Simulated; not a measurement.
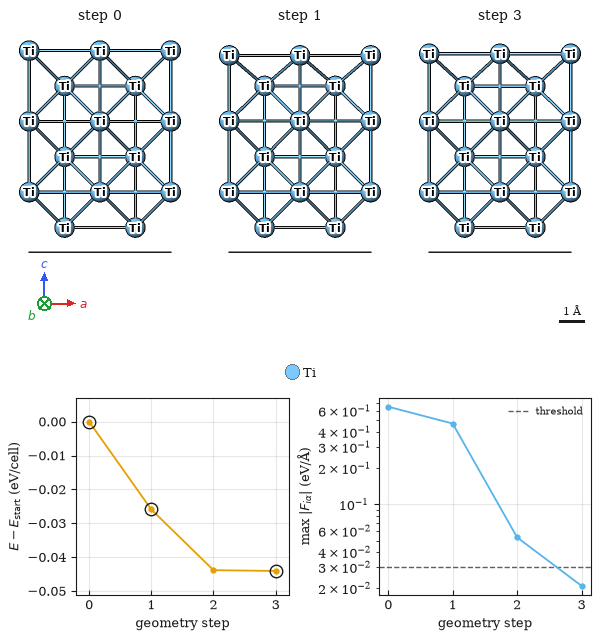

Frames of a constrained relaxation of a slab of composition Ti (cut from the Fm-3m phase), marked on the history of the run. The picture is a ball-and-stick view of the 2 × 2 repeat of the cell, outlined in the plane, without the vacuum, seen along the b axis.

Case: clean slab, lower half held. The slab is the (1 1 0) face of Ti. 3 atoms are held fixed.

All numbers below come from DFT PBEsol, scalar-relativistic, plane waves, PAW.

Input file:
```yaml
crystal:
  lattice:
    - [2.8679135959, 0.0, 0.0]
    - [0.0, 4.0558423031, 0.0]
    - [0.0, 0.0, 24.1697839898]
  atoms:
    - { symbol: Ti, position: [0.5, 0.5, 0.3516787739] }
    - { symbol: Ti, position: [0.0, 0.0, 0.4110072644] }
    - { symbol: Ti, position: [0.5, 0.5, 0.4703357548] }
    - { symbol: Ti, position: [0.0, 0.0, 0.5296642452] }
    - { symbol: Ti, position: [0.5, 0.5, 0.5889927356] }
    - { symbol: Ti, position: [0.0, 0.0, 0.6483212261] }
basis:
  ecutwfc: 420
kpoints:
  mp_grid: { grid: [10, 7, 1] }
hamiltonian:
  xc: pbesol
scf:
  occupations: { method: gaussian, width: 0.1 }
output:
  forces: true
  eigenvalues: true
relax:
  adjacent_minimum: "off"
  f_tol: 0.03
  max_steps: 70
  constraints: [{ sites: [0, 1, 2] }]
efield:
  axis: 3
  dipole_correction: true
  ramp_width: 0.04
```

Launched with:
```bash
dft run input.yaml --threads 2 --pin off --max-ram 5120MiB --backend cpu --events-out ev --progress --plain --runs-dir out
```

Describe the path.

The energy falls by 44.1 meV per cell of the calculation in 3 geometry steps. Largest force component left free by the constraints: 0.65 eV/Å at the start, 0.021 eV/Å at the end. The largest move is that of Ti6, 0.13 Å along the normal (−c). The cell stays as it was. Among the contacts that change: Ti4–Ti6 2.868 → 2.734 Å, Ti5–Ti6 2.868 → 2.812 Å, Ti3–Ti5 2.868 → 2.856 Å. The run took 39 s on 2 threads of Intel(R) Xeon(R) Platinum 8488C (Sapphire Rapids), with other jobs on the host, peak memory 0.65 GiB. From step 0 to 1: Ti6 moves most (0.19 Å), energy −25.9 meV per cell of the calculation. From step 1 to 3: Ti6 moves most (0.07 Å), energy −18.1 meV per cell of the calculation.
